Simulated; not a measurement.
System: SrTl, space group Pm-3m (No. 221).

Starting cell:
```xyz
2
Lattice="4.0320 0.0000 0.0000 0.0000 4.0320 0.0000 0.0000 0.0000 4.0320" Properties=species:S:1:pos:R:3 pbc="T T T"
Sr    0.0000    0.0000    0.0000
Tl    2.0160    2.0160    2.0160
```

Calculation: biaxial strain in the xy plane and strain along z of a crystal, fractional coordinates fixed, by plane-wave density functional theory with PAW datasets, free energies less that of the undisturbed cell. Level: PBEsol, no spin polarisation.

```tsv
setting	value
wave cutoff	420 eV
k mesh	12×12×12
occupations	Gaussian
smearing width	0.15 eV
k shift	(0, 0, 0) (mesh steps)
start	as given
```

Describe the result: the map of the energy change over strain zz and strain xx = yy. The grid: strain zz −0.03, −0.015, 0, 0.015, 0.03 ; strain xx = yy −0.03, −0.015, 0, 0.015, 0.03.

The energy change is least, −0.06 meV/atom, at strain zz of −0.015 and strain xx = yy of 0, and largest, 27.20 meV/atom, at strain zz of 0.03 and strain xx = yy of 0.03. Near the origin the softest direction lies along strain zz, turned by about 24° so that strain xx = yy takes the opposite sign; the curvature across the valley is 8.5 times that along it.

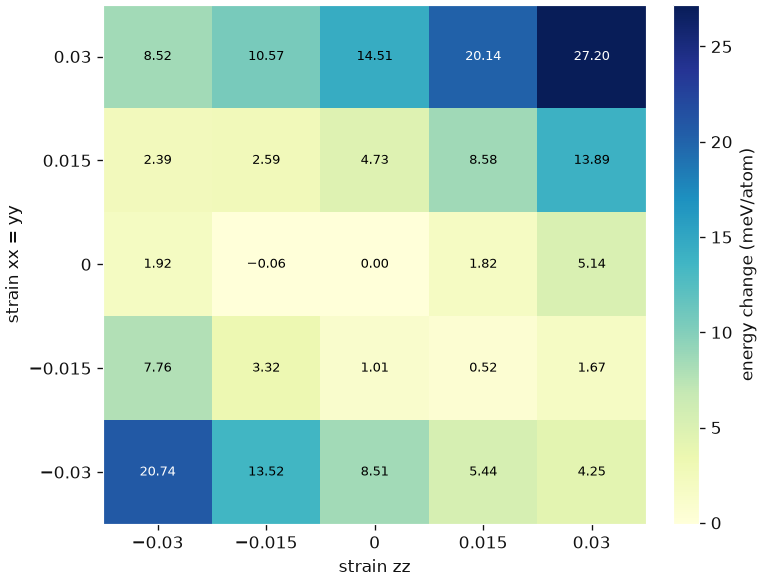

Caveats: reference crystal is not relaxed.

Run times: 25 of the runs behind this (PBEsol single point; inputs of 2 atoms) took 5.2 to 17 s of wall time each (median 12 s), on one thread of Arm Neoverse V1. Launch command: `dft run input.yaml --threads 1 --pin off --max-ram 2560MiB --backend cpu --events-out ev --progress --plain --runs-dir out`. The hosts were shared, so the times are rough. The program was a development build.
